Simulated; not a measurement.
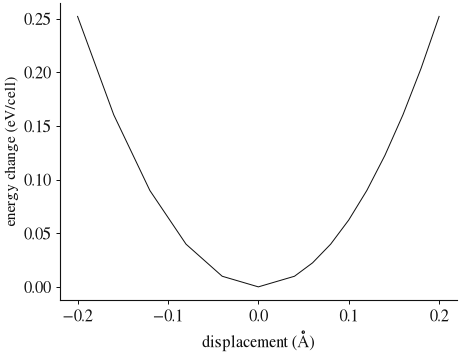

Plotted: energy change against displacement for Mo, space group Im-3m (No. 229).

The given structure:
```yaml
crystal:
  lattice:
    - [-3.14200, -3.14200, 3.14200]
    - [-3.14200, 3.14200, -3.14200]
    - [3.14200, -3.14200, -3.14200]
  atoms:
    - { symbol: Mo, position: [0.50000, 0.50000, 0.50000] }
    - { symbol: Mo, position: [0.00000, 0.50000, 0.50000] }
    - { symbol: Mo, position: [0.50000, 0.00000, 0.50000] }
    - { symbol: Mo, position: [0.00000, 0.00000, 0.50000] }
    - { symbol: Mo, position: [0.50000, 0.50000, 0.00000] }
    - { symbol: Mo, position: [0.00000, 0.50000, 0.00000] }
    - { symbol: Mo, position: [0.50000, 0.00000, 0.00000] }
    - { symbol: Mo, position: [0.00000, 0.00000, 0.00000] }
```

Calculation: one atom of a crystal moved along a line, all else fixed, by plane-wave density functional theory with PAW datasets, free energies less that of the undisturbed cell, pressure positive in compression; scalar-relativistic. Level: PBEsol, no spin polarisation.

wave cutoff 420 eV; k mesh 12×12×12; occupations Gaussian; smearing width 0.15 eV; k shift (0, 0, 0) (mesh steps); start as given; moved atom 1; direction (1, 0, 0) (Cartesian unit vector).

The points at displacement −0.16, −0.08, 0.04, 0.12 and 0.2 follow from computed ones by symmetry.

From this curve and the settings, what does the calculation give for the force along the direction (sum over moved atoms) and pressure at the same points?

The force along the direction (sum over moved atoms) falls from 2.56 eV/Å at displacement −0.20 Å to −2.56 eV/Å at 0.20 Å, and changes sign near 0.00 Å. The pressure goes from −2.132 GPa at displacement −0.20 Å to −2.132 GPa at 0.20 Å, not monotonically, with a low of −3.207 GPa at 0.00 Å.

| displacement (Å) | force along the direction (sum over moved atoms) (eV/Å) | pressure (GPa) |
| --- | --- | --- |
| −0.20 | 2.56 | −2.132 |
| −0.16 | 2.03 | −2.521 |
| −0.12 | 1.51 | −2.822 |
| −0.08 | 1.00 | −3.036 |
| −0.04 | 0.50 | −3.165 |
| 0.00 | 0.00 | −3.207 |
| 0.04 | −0.50 | −3.165 |
| 0.06 | −0.75 | −3.111 |
| 0.08 | −1.00 | −3.036 |
| 0.10 | −1.25 | −2.940 |
| 0.12 | −1.51 | −2.822 |
| 0.14 | −1.76 | −2.682 |
| 0.16 | −2.03 | −2.521 |
| 0.18 | −2.29 | −2.337 |
| 0.20 | −2.56 | −2.132 |

Caveats: reference crystal is not relaxed.

Cost: 10 of the runs behind this (PBEsol single point; inputs of 8 atoms) took 5.2 to 16 s of wall time each (median 13 s), on 2 threads of AMD EPYC 9R45 (Zen 5). Launch command: `dft run input.yaml --threads 2 --pin off --max-ram 5120MiB --backend cpu --events-out ev --progress --plain --runs-dir out`. The hosts were shared, and the program was a development build.
